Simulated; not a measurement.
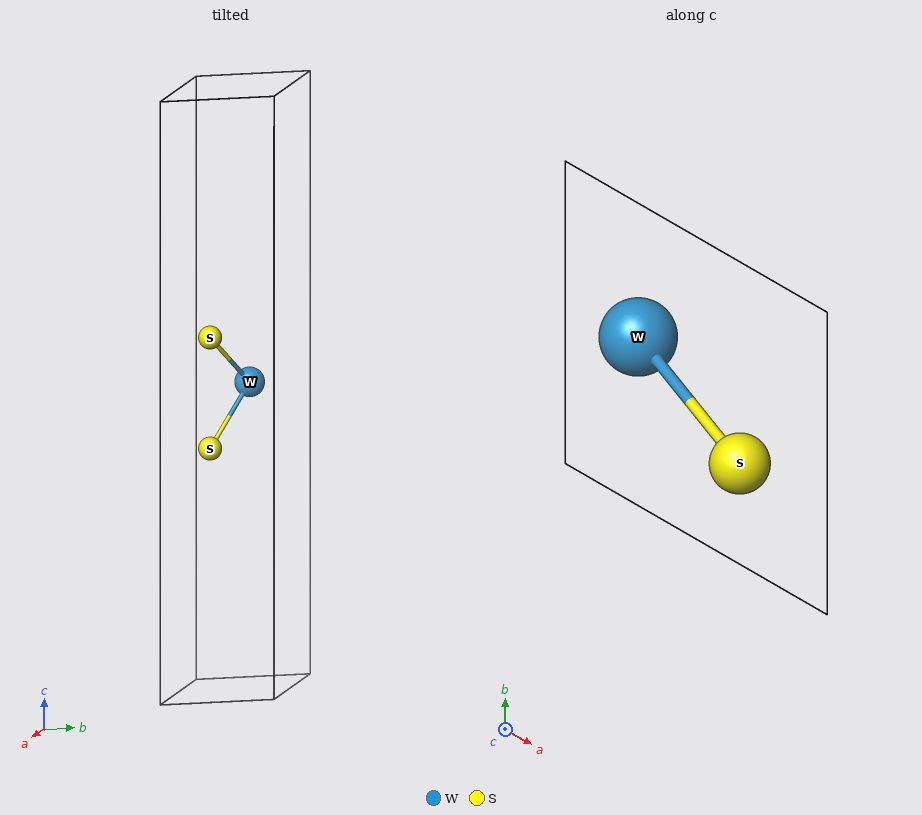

The crystal in a ball-and-stick representation, seen slightly off an axis and along the c axis. Lines trace the edges of the simulation cell. Cell: a = 3.184 Å, b = 3.184 Å, c = 16.951 Å, α = 90.00°, β = 90.00°, γ = 120.00°.

What can be read from this drawing?

The structure is one of WS2. In the cell are 1 W, 2 S, which makes 1 formula unit. About every W there are six S in a distorted trigonal prismatic arrangement at about 2.3 to 2.6 Å. Each S is bonded to three W in a trigonal pyramidal arrangement at about 2.3 to 2.6 Å. Some metal-metal contacts may not be counted. The contacts within bonding distance build WS2 layers parallel to (001).

Starting structure: a structure listed in the Materials Project. The cell was then strained or its atoms displaced on purpose. It went into a calculation with the program.

At this level of theory the run's own cell isn't at rest (forces up to 5.4 eV/Å), so its distances can differ from those at equilibrium, the more so the softer the solid.

Timing: the PBEsol single point behind this (3 atoms in its input) took 8.6 s of wall time on one thread of Intel Xeon 6975P-C (Granite Rapids), with a peak memory of 0.52 GiB. The host was shared with other jobs. The program was a development build.
